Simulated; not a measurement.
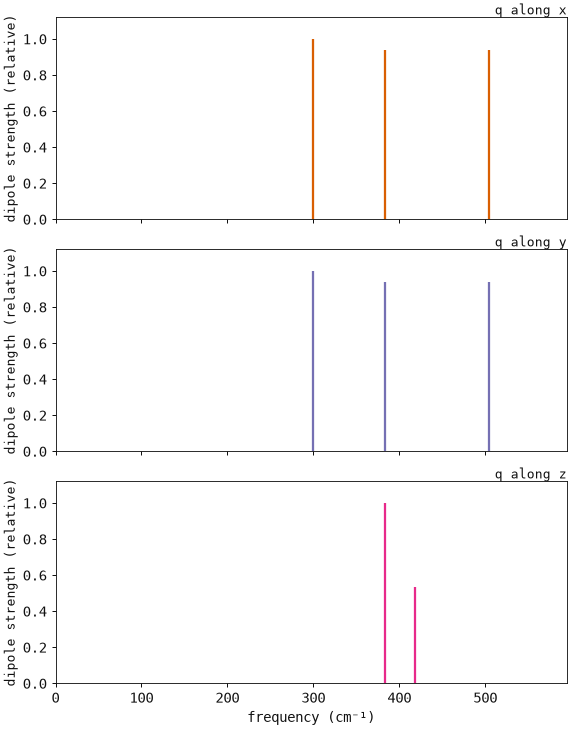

Caption: Polar optical modes, transverse and longitudinal, for each direction of approach to the zone centre for CaC₂, space group R-3m (No. 166). Each panel is scaled to its strongest line.

Along x the polar lines lie at 299.6, 383.7, 504.3 cm⁻¹; along y the polar lines lie at 299.6, 383.7, 504.3 cm⁻¹; along z the polar lines lie at 383.7, 417.7 cm⁻¹ (lines above 2 % of the strongest).

How it was computed, with an electronic-structure code: optical phonons of an insulator on the approach to the zone centre along x, y and z with the field of polar modes, imaginary frequencies are negative; plane waves with PAW datasets. Level: LDA, no spin polarisation.

- wave cutoff: 420 eV
- k mesh: 9×9×9
- occupations: fixed
- pressure: 12 GPa

The given structure:
```yaml
crystal:
  lattice:
    - [1.80118, 1.03991, 3.68158]
    - [-1.80118, 1.03991, 3.68158]
    - [0.00000, -2.07982, 3.68158]
  atoms:
    - { symbol: Ca, position: [0.00000, 0.00000, 0.00000] }
    - { symbol: C, position: [0.55594, 0.55594, 0.55594] }
    - { symbol: C, position: [0.44406, 0.44406, 0.44406] }
```

Caveats: odd k mesh can miss points on the zone edge.

Time and hardware: the LDA phonon run behind this took 44 s of wall time on one thread (processor not recorded). The program was a development build.
